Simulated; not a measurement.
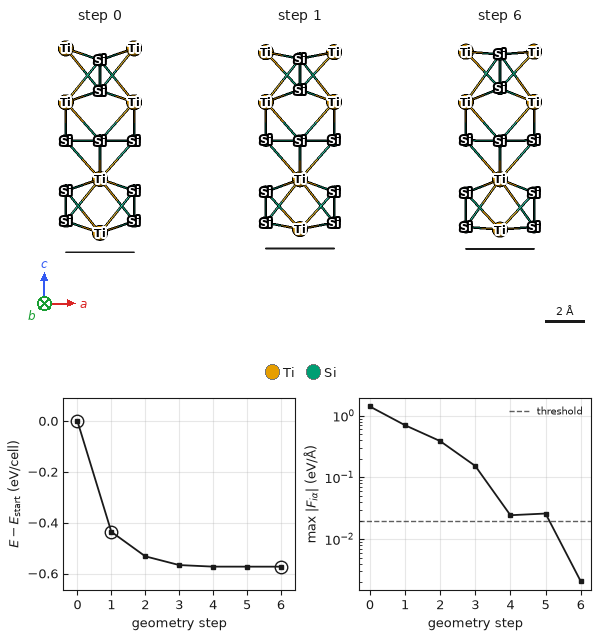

Frames of a relaxation of a slab of composition Ti2Si3 (cut from the Cmcm phase), marked on the history of the run. A ball-and-stick model of the 1 × 2 repeat of the cell, outlined in the plane, without the vacuum, seen along the b axis.

Case: (0 1 0) slab, atoms relaxed. The slab is the (0 1 0) face of TiSi2.

The calculation used DFT r2SCAN, scalar-relativistic, plane waves, PAW. Set-up: plane-wave cutoff 500 eV; k-point mesh 10 × 10 × 1; occupations gaussian; smearing width 0.1 eV; no spin polarisation; dipole correction; atoms relaxed in a fixed cell; force threshold 0.02 eV/Å; at most 60 steps.

Q: What happens along the run?

A: After 6 geometry steps the energy has fallen by 0.573 eV per cell of the calculation. The largest force component goes from 1.4 to 0.0021 eV/Å. The largest moves relative to the structure's centre, 0.29 Å, are those of Si atoms. Largest moves by element: Si 0.29 Å, Ti 0.17 Å. The cell stays as it was. Among the contacts that change: Si–Ti 2.806 → 3.030 Å, Si–Ti 2.806 → 2.596 Å, Ti–Ti 3.309 → 3.156 Å, Si–Si 2.379 → 2.507 Å. Among the angles between lasting bonds that change: Si–Ti–Si 152.8° → 173.5°, Si–Ti–Si 104.3° → 115.8°, Si–Ti–Si 77.9° → 85.6°. From step 0 to 1: Ti atoms move most (0.19 Å), energy −0.436 eV per cell of the calculation. From step 1 to 6: Si atoms move most (0.22 Å), energy −0.137 eV per cell of the calculation.

Cost: the r2SCAN relaxation behind this (10 atoms in its input) needed 14 min of wall time on one thread of Arm Neoverse V2, with a peak memory of 1.3 GiB. Command: `dft run input.yaml --threads 1 --pin off --max-ram 2560MiB --backend cpu --events-out ev --progress --plain --runs-dir out`. The host was shared, and the program was a development build.
